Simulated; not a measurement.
System: WS₃ (slab).

```yaml
crystal:
  lattice:
    - [3.15955, 0.00000, 0.00000]
    - [-1.57977, 2.73625, 0.00000]
    - [0.00000, 0.00000, 18.65213]
  atoms:
    - { symbol: S, position: [0.33333, 0.66667, 0.21445] }
    - { symbol: W, position: [0.66667, 0.33333, 0.29895] }
    - { symbol: S, position: [0.33333, 0.66667, 0.38345] }
    - { symbol: S, position: [0.33333, 0.16667, 0.54532] }
```

PAW files of the earlier set (soft_1); the program warned that a starting moment wasn't kept; spin-polarised.

Level of theory: DFT PBE+D3(BJ), scalar-relativistic, plane waves, PAW.

> What will maps of the valence pseudo-density, electron localisation function and spin density show?

W–S (2.41 Å): ρ at the midpoint is about 0.63 e/Å³; the ELF peaks at about 0.85 in the valence shell of S, 0.8 Å from its nucleus, and is about 0.50 at the midpoint.
The largest spin moments sit on S: +0.6 μB in one cell of 4 atoms: a single local moment. The cell of the calculation (4 atoms) carries 0.7 μB of net spin moment.

> Metal or insulator at this level of theory?

It is metallic or semimetallic at this level of theory: no gap opens.

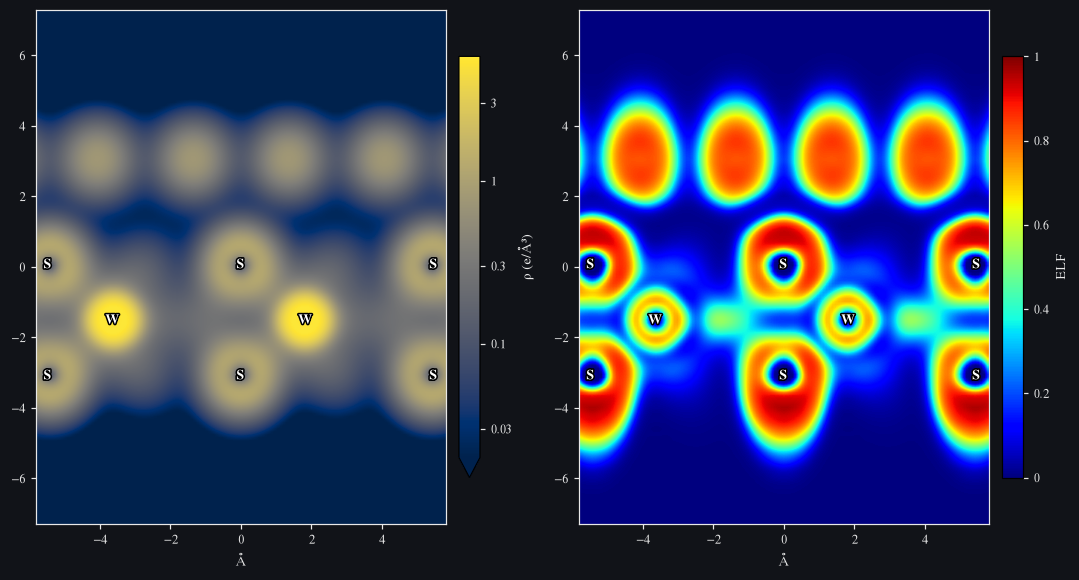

Computed valence pseudo-density and electron localisation function on the (110) plane of the calculation cell, a cut from vacuum to vacuum, in this order. Atoms just off the plane (S, 0.8 Å away) can leave unmarked features too.

The density is the valence pseudo-density of a PAW calculation; it isn't the true density close to the nuclei.

Run time: the PBE+D3(BJ) relaxation behind this (4 atoms in its input) took 2.6 min (wall time) on one thread of Intel Xeon 6975P-C (Granite Rapids), with a peak memory of 0.56 GiB. Command: `dft run input.yaml --threads 1 --pin off --max-ram 3072MiB --backend cpu --events-out ev --progress --plain --runs-dir out`. The host was shared, and the program was a development build.
